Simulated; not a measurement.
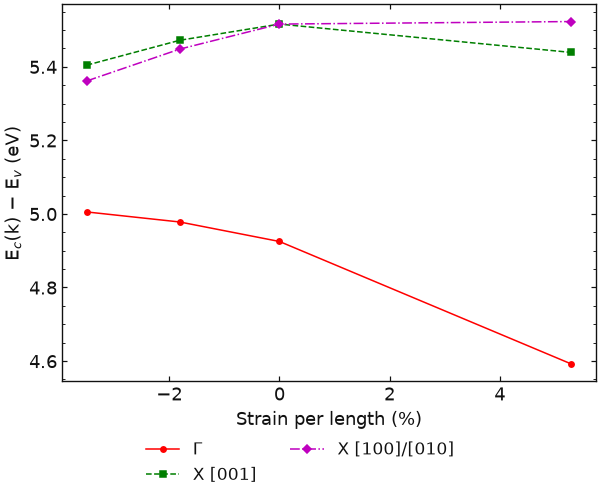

Lowest conduction level at each named k point, counted from the valence-band top at X [100]/[010].

System: rocksalt CsCl, space group Fm-3m (No. 225), 2 atoms in the primitive cell, relaxed with r2SCAN; unstrained, cubic a = 7.004 Å. The cell is strained biaxially in the xy plane; the length along z is relaxed again with r2SCAN. Points keep the names of the unstrained cell; those that the strain makes unlike carry their directions on the cubic axes x, y, z. Computed with an electronic-structure code: PBE, built-in PAW set, no spin polarisation, no spin-orbit coupling, 6×6×6 k mesh, 420 eV cutoff.

Q: How does the strain split the X points of the conduction band?

A: Unstrained, the X points are equivalent. At +5.3 % the lowest conduction level is 5.44 eV at X [001] and 5.52 eV at X [100]/[010] above the valence top, a splitting of 0.08 eV, or 16 meV for each 1 % of strain on average.

Q: Which of these conduction levels is lowest, and does that change?

A: The lowest is the one at Γ, over the whole range, so among these points the gap stays indirect.

The values:
```
 strain  Γ (eV)  X [001] (eV)  X [100]/[010] (eV)
 −3.5 %    5.01          5.40                5.36
−1.81 %    4.98          5.47                5.45
    0 %    4.93          5.52                5.52
 +5.3 %    4.59          5.44                5.52
```

The strain splits the twofold valence top at X [100]/[010], and levels count from its highest part. Spin-orbit coupling is left out, which matters for Cs. LDA, GGA and most meta-GGA functionals understate gaps. The usual form of CsCl is CsCl-type.

Run times: 4 timed runs behind this (PBE single point; inputs of 2 atoms) took 0.7 to 1.6 s of wall time each, on 4 threads of various Arm Neoverse and Intel Xeon processors. Launch command: `dft run input.yaml --threads 4 --pin off --max-ram 5529MiB --backend cpu --events-out ev --progress --plain --runs-dir out`. The hosts were shared with other jobs. The program was a development build.
